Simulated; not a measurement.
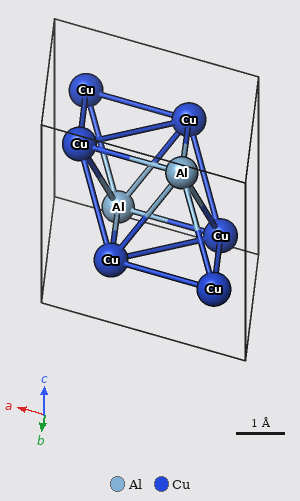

Phonons of solid AlCu3, at the zone centre. The picture is a ball-and-stick view of the cell of the calculation, seen from a free direction.

Level of theory: DFT PBEsol, scalar-relativistic, plane waves, PAW.

Input file:
```yaml
crystal:
  lattice:
    - [5.1446000716, 0.0, 0.0]
    - [-2.5723000358, 4.4553543543, 0.0]
    - [0.0, 0.0, 4.1761331305]
  atoms:
    - { symbol: Al, position: [0.6666666667, 0.3333333333, 0.25] }
    - { symbol: Al, position: [0.3333333333, 0.6666666667, 0.75] }
    - { symbol: Cu, position: [0.3305652764, 0.1652826382, 0.75] }
    - { symbol: Cu, position: [0.8347173618, 0.1652826382, 0.75] }
    - { symbol: Cu, position: [0.8347173618, 0.6694347236, 0.75] }
    - { symbol: Cu, position: [0.6694347236, 0.8347173618, 0.25] }
    - { symbol: Cu, position: [0.1652826382, 0.8347173618, 0.25] }
    - { symbol: Cu, position: [0.1652826382, 0.3305652764, 0.25] }
basis:
  ecutwfc: 420
kpoints:
  mp_grid: { grid: [12, 12, 8] }
hamiltonian:
  xc: pbesol
scf:
  occupations: { method: fermi_dirac, width: 0.15 }
output:
  eigenvalues: true
phonons:
  method: dfpt
  eigenvectors: true
  qmesh: [2, 2, 4]
  temperatures: { t_max: 1000, t_step: 100 }
  qpath:
    path:
      - [[0.0, 0.0, 0.0], [0.5, 0.0, 0.0], [0.33333333, 0.33333333, 0.0], [0.0, 0.0, 0.0], [0.0, 0.0, 0.5], [0.5, 0.0, 0.5], [0.33333333, 0.33333333, 0.5], [0.0, 0.0, 0.5]]
      - [[0.5, 0.0, 0.5], [0.5, 0.0, 0.0]]
      - [[0.33333333, 0.33333333, 0.5], [0.33333333, 0.33333333, 0.0]]
    npoints: 8
```

Command:
```bash
dft run input.yaml --threads 4 --pin off --max-ram 12288MiB --backend cpu --events-out ev --progress --plain --runs-dir out
```

The frequencies depend somewhat on the k-mesh and the smearing.

> Give the spectrum at this point.

The calculation's cell holds 8 atoms, so there are 21 optical modes, in 14 levels. The optical modes span 3E₂g + A₂g + E₁g + B₁u + 2B₁g + 2E₁u + E₂u + B₂u + A₁g + A₂u. No level is unstable.

| level | symmetry | frequency (cm⁻¹) | activity |
| --- | --- | --- | --- |
| 1 | E₂g | 120 | Raman-active |
| 2 | A₂g | 130 | silent |
| 3 | E₁g | 137 | Raman-active |
| 4 | E₂g | 143 | Raman-active |
| 5 | B₁u | 171 | silent |
| 6 | B₁g | 173 | silent |
| 7 | E₁u | 185 | infrared-active |
| 8 | E₂u | 193 | silent |
| 9 | B₂u | 214 | silent |
| 10 | A₁g | 230 | Raman-active |
| 11 | A₂u | 285 | infrared-active |
| 12 | E₁u | 296 | infrared-active |
| 13 | E₂g | 308 | Raman-active |
| 14 | B₁g | 311 | silent |

In this calculation the crystal has no gap, so free carriers would screen its infrared response.

The modes drawn as arrows (one member of each degenerate set), 6 of the levels:

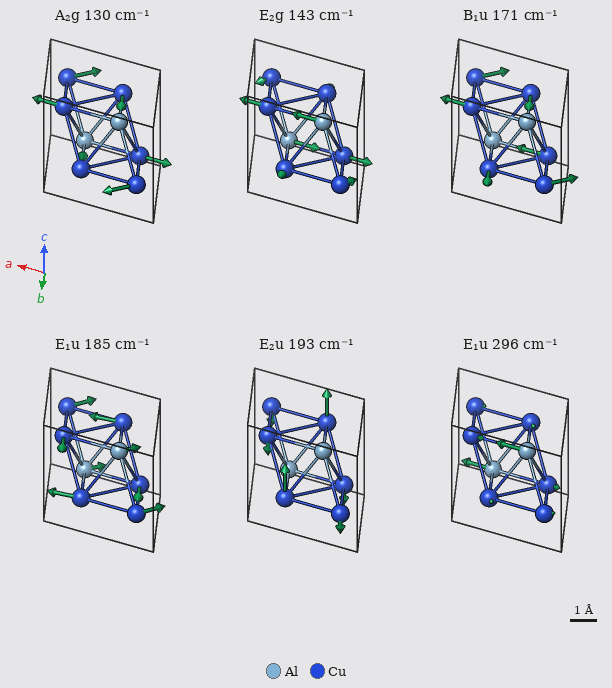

Time and hardware: a run of the PBEsol phonon calculation behind this took 58 min on 4 threads of Arm Neoverse V2, with a peak memory of 8.2 GiB. The host was shared, and the program was a development build.
